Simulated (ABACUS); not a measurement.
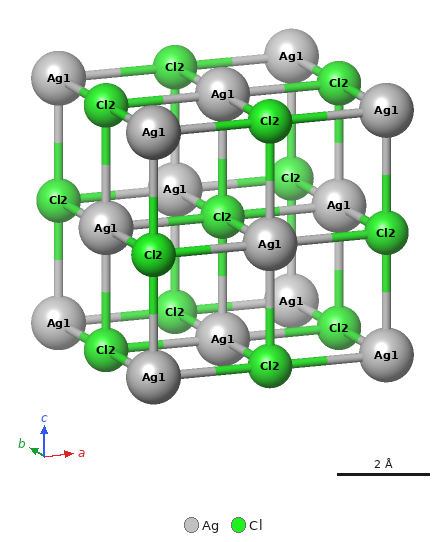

Figure 1. The input geometry (ball-and-stick view of the cell 4 times as large as that of the calculation, set on its symmetry axes, seen slightly off an axis; atoms are numbered from 1 in the order of the input). Near neighbours in the crystal (not all of them lie inside the picture): Ag has 6 Cl at 2.73 to 2.74 Å; Cl has 6 Ag at 2.73 to 2.74 Å.

**Run report: AgCl, band-structure run**

- system: AgCl (Fm-3m, 2 atoms in the cell)
- method: Kohn-Sham DFT of a periodic cell, r2SCAN, SG15 ONCV 1.2 PBE, no spin polarisation (ABACUS 3.10.1)

The structure derives from an entry of the Crystallography Open Database. It belongs to a series of runs on one base structure; here: bands on the converged density.

**Input**
```
INPUT_PARAMETERS
suffix              AgCl
calculation         nscf
basis_type          lcao
pseudo_dir          ./
orbital_dir         ./
symmetry            -1
dft_functional      MGGA_X_R2SCAN+MGGA_C_R2SCAN
ecutwfc             100.0
pseudo_rcut         10
nspin               1
nbands              23
ks_solver           genelpa
smearing_method     fd
smearing_sigma      0.00367493
scf_thr             1e-07
scf_nmax            100
mixing_type         broyden
mixing_beta         0.7
mixing_tau          1
init_chg            file
out_band            1
```

**File STRU**
```
ATOMIC_SPECIES
Ag 107.8682 Ag_ONCV_PBE-1.2.upf
Cl 35.4500 Cl_ONCV_PBE-1.2.upf

NUMERICAL_ORBITAL
Ag_confined-atom_7au_3s2p2d1f.orb
Cl_confined-atom_7au_2s2p1d.orb

LATTICE_CONSTANT
1.8897261246

LATTICE_VECTORS
0.0000000000 2.7350000000 2.7350000000
2.7350000000 0.0000000000 2.7350000000
2.7350000000 2.7350000000 0.0000000000

ATOMIC_POSITIONS
Direct

Ag
0.0
1
0.0000000000 0.0000000000 0.0000000000 1 1 1

Cl
0.0
1
0.5000000000 0.5000000000 0.5000000000 1 1 1
```

**File KPT**
```
K_POINTS
12
Line
0.00000000 0.00000000 0.00000000 10 // G
0.50000000 0.00000000 0.50000000 10 // X
0.50000000 0.25000000 0.75000000 10 // W
0.37500000 0.37500000 0.75000000 10 // K
0.00000000 0.00000000 0.00000000 10 // G
0.50000000 0.50000000 0.50000000 10 // L
0.62500000 0.25000000 0.62500000 10 // U
0.50000000 0.25000000 0.75000000 10 // W
0.50000000 0.50000000 0.50000000 10 // L
0.37500000 0.37500000 0.75000000 1 // K
0.62500000 0.25000000 0.62500000 10 // U
0.50000000 0.00000000 0.50000000 1 // X
```

Hardware: 4 threads of Intel Xeon (Sapphire Rapids), 16 GiB of memory available, shared host.

Launch command:
```bash
OMP_NUM_THREADS=1 mpirun -np 4 abacus > log
```

**Log**
```
ABACUS v3.10.1

               Atomic-orbital Based Ab-initio Computation at UStc

 ------------------------------------------------------------------------------------

 READING GENERAL INFORMATION
                           global_out_dir = OUT.AgCl/
                           global_in_card = INPUT
                               pseudo_dir = ./
                              orbital_dir = ./
                                    DSIZE = 4
                                    GSIZE = 1

 READING UNITCELL INFORMATION
                                    ntype = 2
                  lattice constant (Bohr) = 1.88973
              lattice constant (Angstrom) = 1

 READING ATOM TYPE 1
                               atom label = Ag
                      L=0, number of zeta = 3
                      L=1, number of zeta = 2
                      L=2, number of zeta = 2
                      L=3, number of zeta = 1
             number of atom for this type = 1

 READING ATOM TYPE 2
                               atom label = Cl
                      L=0, number of zeta = 2
                      L=1, number of zeta = 2
                      L=2, number of zeta = 1
             number of atom for this type = 1

                        TOTAL ATOM NUMBER = 2
DIRECT COORDINATES
    atom                   x                   y                   z     mag                  vx                  vy                  vz
taud_Ag1            0.0000000000        0.0000000000        0.0000000000  0.0000        0.0000000000        0.0000000000        0.0000000000
taud_Cl1            0.5000000000        0.5000000000        0.5000000000  0.0000        0.0000000000        0.0000000000        0.0000000000

                          Volume (Bohr^3) = 276.12
                             Volume (A^3) = 40.9168

 Lattice vectors: (Cartesian coordinate: in unit of a_0)
                   +0              +2.735              +2.735
               +2.735                  +0              +2.735
               +2.735              +2.735                  +0
 Reciprocal vectors: (Cartesian coordinate: in unit of 2 pi/a_0)
            -0.182815           +0.182815           +0.182815
            +0.182815           -0.182815           +0.182815
            +0.182815           +0.182815           -0.182815
 The esolver type has been set to : ksdft_lcao

                PAO radial cut off (Bohr) = 10

 Read in pseudopotential file is Ag_ONCV_PBE-1.2.upf
                     pseudopotential type = NC
          exchange-correlation functional = PBE
                 nonlocal core correction = 0
                        valence electrons = 19
                                     lmax = 2
                           number of zeta = 0
                     number of projectors = 6
                           L of projector = 0
                           L of projector = 0
                           L of projector = 1
                           L of projector = 1
                           L of projector = 2
                           L of projector = 2
 XC functional updated to : MGGA_X_R2SCAN+MGGA_C_R2SCAN
          exchange-correlation functional = MGGA_X_R2SCAN+MGGA_C_R2SCAN
                PAO radial cut off (Bohr) = 10

 Read in pseudopotential file is Cl_ONCV_PBE-1.2.upf
                     pseudopotential type = NC
          exchange-correlation functional = PBE
                 nonlocal core correction = 0
                        valence electrons = 7
                                     lmax = 1
                           number of zeta = 0
                     number of projectors = 4
                           L of projector = 0
                           L of projector = 0
                           L of projector = 1
                           L of projector = 1
 XC functional updated to : MGGA_X_R2SCAN+MGGA_C_R2SCAN
          exchange-correlation functional = MGGA_X_R2SCAN+MGGA_C_R2SCAN
     initial pseudo atomic orbital number = 0

 SETUP THE ELECTRONS NUMBER
            electron number of element Ag = 19
      total electron number of element Ag = 19
            electron number of element Cl = 7
      total electron number of element Cl = 7
            AUTOSET number of electrons:  = 26
                           occupied bands = 13
                                   NLOCAL = 39
                                   NBANDS = 23
                                   NBANDS = 23
                                   NLOCAL = 39

%%%%%%%%%%%%%%%%%%%%%%%%%%%%%%%%%%%%%%%%%%%%%%%%%%%%%%%%%%%%%%%%%%%%%%%%%%%%%%%%%%%%%%%%%%%%%%%%%%%%%%%%%%
 Warning: the number of valence electrons in pseudopotential > 11 for Ag: [Kr] 4d10 5s1
 Pseudopotentials with additional electrons can yield (more) accurate outcomes, but may be less efficient.
 If you're confident that your chosen pseudopotential is appropriate, you can safely ignore this warning.
%%%%%%%%%%%%%%%%%%%%%%%%%%%%%%%%%%%%%%%%%%%%%%%%%%%%%%%%%%%%%%%%%%%%%%%%%%%%%%%%%%%%%%%%%%%%%%%%%%%%%%%%%%

 SETUP THE PLANE WAVE BASIS
 energy cutoff for charge/potential (unit:Ry) = 400
            fft grid for charge/potential = [ 48, 48, 48 ]
                        fft grid division = [ 4, 4, 4 ]
        big fft grid for charge/potential = [ 12, 12, 12 ]
                                     nbxx = 432
                                     nrxx = 27648

 SETUP PLANE WAVES FOR CHARGE/POTENTIAL
                    number of plane waves = 37309
                         number of sticks = 1483

 PARALLEL PW FOR CHARGE/POTENTIAL
     PROC   COLUMNS(POT)             PW
        1            371           9328
        2            371           9328
        3            370           9325
        4            371           9328
 --------------- sum -------------------
        4           1483          37309
                            number of |g| = 354
                                  max |g| = 36.0952
                                  min |g| = 0.100264

----------- Double Check Mixing Parameters Begin ------------
mixing_type: broyden
mixing_beta: 0.7
mixing_gg0: 1
mixing_gg0_min: 0.1
mixing_ndim: 8
----------- Double Check Mixing Parameters End ------------

 SETUP K-POINTS
                                    nspin = 1
                                   nkstot = 102
K-POINTS DIRECT COORDINATES
 KPOINTS    DIRECT_X    DIRECT_Y    DIRECT_Z  WEIGHT
       1  0.00000000  0.00000000  0.00000000  1.0000
       2  0.05000000  0.00000000  0.05000000  1.0000
       3  0.10000000  0.00000000  0.10000000  1.0000
       4  0.15000000  0.00000000  0.15000000  1.0000
       5  0.20000000  0.00000000  0.20000000  1.0000
       6  0.25000000  0.00000000  0.25000000  1.0000
       7  0.30000000  0.00000000  0.30000000  1.0000
       8  0.35000000  0.00000000  0.35000000  1.0000
       9  0.40000000  0.00000000  0.40000000  1.0000
      10  0.45000000  0.00000000  0.45000000  1.0000
      11  0.50000000  0.00000000  0.50000000  1.0000
      12  0.50000000  0.02500000  0.52500000  1.0000
      13  0.50000000  0.05000000  0.55000000  1.0000
      14  0.50000000  0.07500000  0.57500000  1.0000
      15  0.50000000  0.10000000  0.60000000  1.0000
      16  0.50000000  0.12500000  0.62500000  1.0000
      17  0.50000000  0.15000000  0.65000000  1.0000
      18  0.50000000  0.17500000  0.67500000  1.0000
      19  0.50000000  0.20000000  0.70000000  1.0000
      20  0.50000000  0.22500000  0.72500000  1.0000
      21  0.50000000  0.25000000  0.75000000  1.0000
      22  0.48750000  0.26250000  0.75000000  1.0000
      23  0.47500000  0.27500000  0.75000000  1.0000
      24  0.46250000  0.28750000  0.75000000  1.0000
      25  0.45000000  0.30000000  0.75000000  1.0000
      26  0.43750000  0.31250000  0.75000000  1.0000
      27  0.42500000  0.32500000  0.75000000  1.0000
      28  0.41250000  0.33750000  0.75000000  1.0000
      29  0.40000000  0.35000000  0.75000000  1.0000
      30  0.38750000  0.36250000  0.75000000  1.0000
[... 72 further k points ...]

           k-point number in this process = 102
       minimum distributed K point number = 102

[... K-POINTS CARTESIAN COORDINATES: 102 rows ...]

[... K-POINTS DIRECT COORDINATES: 102 rows ...]

 SETUP PLANE WAVES FOR WAVE FUNCTIONS
     energy cutoff for wavefunc (unit:Ry) = 100
              fft grid for wave functions = [ 48, 48, 48 ]
                    number of plane waves = 5769
                         number of sticks = 421

 PARALLEL PW FOR WAVE FUNCTIONS
     PROC   COLUMNS(POT)             PW
        1            105           1442
        2            106           1445
        3            105           1441
        4            105           1441
 --------------- sum -------------------
        4            421           5769

 SET NONLOCAL PSEUDOPOTENTIAL PROJECTORS
 SET NONLOCAL PSEUDOPOTENTIAL PROJECTORS
 max number of nonlocal projetors among all species is 6

 -------------------------------------------
 NONSELF-CONSISTENT
 -------------------------------------------

 SETUP SEARCHING RADIUS FOR PROGRAM TO SEARCH ADJACENT ATOMS
                  longest orb rcut (Bohr) = 7
   longest nonlocal projector rcut (Bohr) = 3.3
                     search radius (Bohr) = 20.6
              searching radius is (Bohr)) = 20.6
         searching radius unit is (Bohr)) = 1.89
                         PeriodicBoundary = 1
                        Radius(unit:lat0) = 10.9
                                   glayer = [ 5, 5, 5 ]
                             glayer_minus = [ 4, 4, 4 ]

Find the coordinate range of the input atom(unit:lat0).
                                  min_tau = [ -21.9, -21.9, -21.9 ]
                                  max_tau = [ 24.6, 24.6, 24.6 ]
                                BoxNumber = [ 9, 9, 9 ]

 SETUP EXTENDED REAL SPACE GRID FOR GRID INTEGRATION
                          real space grid = [ 48, 48, 48 ]
                 big cell numbers in grid = [ 12, 12, 12 ]
             meshcell numbers in big cell = [ 4, 4, 4 ]
                        extended fft grid = [ 15, 15, 15 ]
                dimension of extened grid = [ 43, 43, 43 ]
                            UnitCellTotal = 125
              Atom number in sub-FFT-grid = 2
    Local orbitals number in sub-FFT-grid = 39
                                ParaV.nnr = 25018
                                 init_chg = file
 try to read charge from file
 Read in the charge density: OUT.AgCl//AgCl-CHARGE-DENSITY.restart
 try to read kinetic energy density from file
 Read in the kinetic energy density: OUT.AgCl//AgCl-TAU-DENSITY.restart

 LCAO ALGORITHM --------------- ION=   1  ELEC=   1--------------------------------
[... levels at 102 k points of this process ...]

 Density error is 0.00000000000
----------------------------------------------------------
     Energy           Rydberg                 eV
----------------------------------------------------------
 E_KohnSham     -317.9713770016      -4326.2225281282
 E_KS(sigma->0) -317.9713769963      -4326.2225280553
 E_Harris       -317.9713770016      -4326.2225281282
 E_band         -26.8979047230       -365.9647684938
 E_one_elec     -168.3123908521      -2290.0075595912
 E_Hartree      93.4424303126        1271.3494872194
 E_xc           -33.2045432775       -451.7709880619
 E_Ewald        -209.8968731739      -2855.7934675487
 E_entropy(-TS) -0.0000000107        -0.0000001458
 E_descf        0.0000000000         0.0000000000
 E_exx          0.0000000000         0.0000000000
 E_Fermi        0.6924587501         9.4213846319
----------------------------------------------------------

 charge density convergence is achieved
 final etot is -4326.2225281 eV
 EFERMI = 9.4213846319 eV

 STATE ENERGY(eV) AND OCCUPATIONS    NSPIN == 1
 1/102 kpoint (Cartesian) = 0.0000 0.0000 0.0000 (1168 pws)
       1       -83.8517      0.0196078
       2       -46.4713      0.0196078
       3       -46.4713      0.0196078
       4       -46.4713      0.0196078
       5       -7.46026      0.0196078
       6        6.04590      0.0196078
       7        6.04590      0.0196078
       8        6.04590      0.0196078
       9        6.11858      0.0196078
      10        6.11858      0.0196078
      11        6.14086      0.0196078
      12        6.14086      0.0196078
      13        6.14086      0.0196078
      14        10.0699    4.56982e-08
      15        20.6723        0.00000
      16        20.6723        0.00000
      17        20.6723        0.00000
      18        23.5097        0.00000
      19        23.5097        0.00000
      20        23.5097        0.00000
      21        23.8378        0.00000
      22        23.8378        0.00000
      23        29.8610        0.00000

 2/102 kpoint (Cartesian) = 0.0000 0.018282 0.0000 (1172 pws)
       1       -83.8517      0.0196078
       2       -46.4714      0.0196078
       3       -46.4713      0.0196078
       4       -46.4713      0.0196078
       5       -7.44591      0.0196078
       6        5.57400      0.0196078
       7        5.89045      0.0196078
       8        5.89045      0.0196078
       9        6.03734      0.0196078
      10        6.12339      0.0196078
      11        6.29788      0.0196078
      12        6.29788      0.0196078
      13        6.60464      0.0196078
      14        10.2492    1.26523e-09
      15        20.5473        0.00000
      16        20.5520        0.00000
      17        20.5520        0.00000
      18        22.0551        0.00000
      19        23.7429        0.00000
      20        23.7429        0.00000
      21        23.8664        0.00000
      22        25.1491        0.00000
      23        30.1548        0.00000

 3/102 kpoint (Cartesian) = 0.0000 0.036563 0.0000 (1174 pws)
       1       -83.8516      0.0196078
       2       -46.4716      0.0196078
       3       -46.4714      0.0196078
       4       -46.4714      0.0196078
       5       -7.40475      0.0196078
       6        5.01579      0.0196078
       7        5.71227      0.0196078
       8        5.71227      0.0196078
       9        6.01249      0.0196078
      10        6.13737      0.0196078
      11        6.47819      0.0196078
      12        6.47819      0.0196078
      13        6.94765      0.0196078
      14        10.7480    5.88804e-14
      15        20.2180        0.00000
      16        20.3030        0.00000
      17        20.3030        0.00000
      18        20.4667        0.00000
      19        23.9521        0.00000
      20        24.3232        0.00000
      21        24.3232        0.00000
      22        26.2675        0.00000
      23        31.0831        0.00000

 4/102 kpoint (Cartesian) = 0.0000 0.054845 0.0000 (1168 pws)
       1       -83.8516      0.0196078
       2       -46.4720      0.0196078
       3       -46.4716      0.0196078
       4       -46.4716      0.0196078
       5       -7.34220      0.0196078
       6        4.51981      0.0196078
       7        5.56011      0.0196078
       8        5.56011      0.0196078
       9        5.97380      0.0196078
      10        6.15919      0.0196078
      11        6.62648      0.0196078
      12        6.62648      0.0196078
      13        7.16451      0.0196078
      14        11.4524    4.47534e-20
      15        19.0034    1.15828e-85
      16        19.7805        0.00000
      17        20.0879        0.00000
      18        20.0879        0.00000
      19        24.0933        0.00000
      20        25.0598        0.00000
      21        25.0598        0.00000
      22        27.0130        0.00000
      23        32.4584        0.00000

 5/102 kpoint (Cartesian) = 0.0000 0.073126 0.0000 (1166 pws)
       1       -83.8515      0.0196078
       2       -46.4725      0.0196078
       3       -46.4719      0.0196078
       4       -46.4719      0.0196078
       5       -7.26636      0.0196078
       6        4.12855      0.0196078
       7        5.44275      0.0196078
       8        5.44275      0.0196078
       9        5.92505      0.0196078
      10        6.18678      0.0196078
      11        6.72655      0.0196078
      12        6.72655      0.0196078
      13        7.28499      0.0196078
      14        12.1877    1.83725e-26
      15        17.7924    3.82400e-75
      16        19.3210    2.01867e-88
      17        19.9964        0.00000
      18        19.9964        0.00000
      19        24.2867        0.00000
      20        25.7954        0.00000
      21        25.7954        0.00000
      22        27.5774        0.00000
      23        33.7069        0.00000

 6/102 kpoint (Cartesian) = 0.0000 0.091408 0.0000 (1157 pws)
       1       -83.8515      0.0196078
       2       -46.4731      0.0196078
       3       -46.4721      0.0196078
       4       -46.4721      0.0196078
       5       -7.18672      0.0196078
       6        3.86599      0.0196078
       7        5.36390      0.0196078
       8        5.36390      0.0196078
       9        5.87106      0.0196078
      10        6.21748      0.0196078
      11        6.77037      0.0196078
      12        6.77037      0.0196078
      13        7.32591      0.0196078
      14        12.6949    7.23377e-31
      15        17.0458    1.16783e-68
      16        18.8950    1.01370e-84
      17        20.0654        0.00000
      18        20.0654        0.00000
      19        24.5251        0.00000
      20        26.3628        0.00000
      21        26.3628        0.00000
      22        28.1466        0.00000
      23        32.3162        0.00000

[... levels at 96 further k points ...]

 --------------------------------------------
 !FINAL_ETOT_IS -4326.222528128235 eV
 --------------------------------------------

 Output bands in file: OUT.AgCl/BANDS_1.dat
```

**Results in brief**

| quantity | value |
| --- | --- |
| outcome | converged |
| space group (tolerance 0.01 Å) | Fm-3m (225) |
| electrons treated | 26 |
| Fermi energy of the self-consistent step | 9.452 eV |
| gap on the band path | 1.37 eV |
| wall time | 1.4 s (CPU time 5.1 s) |
| peak memory | 0.4 GiB |

**Notes**

Points of doubt noted for this run: home made orbitals.
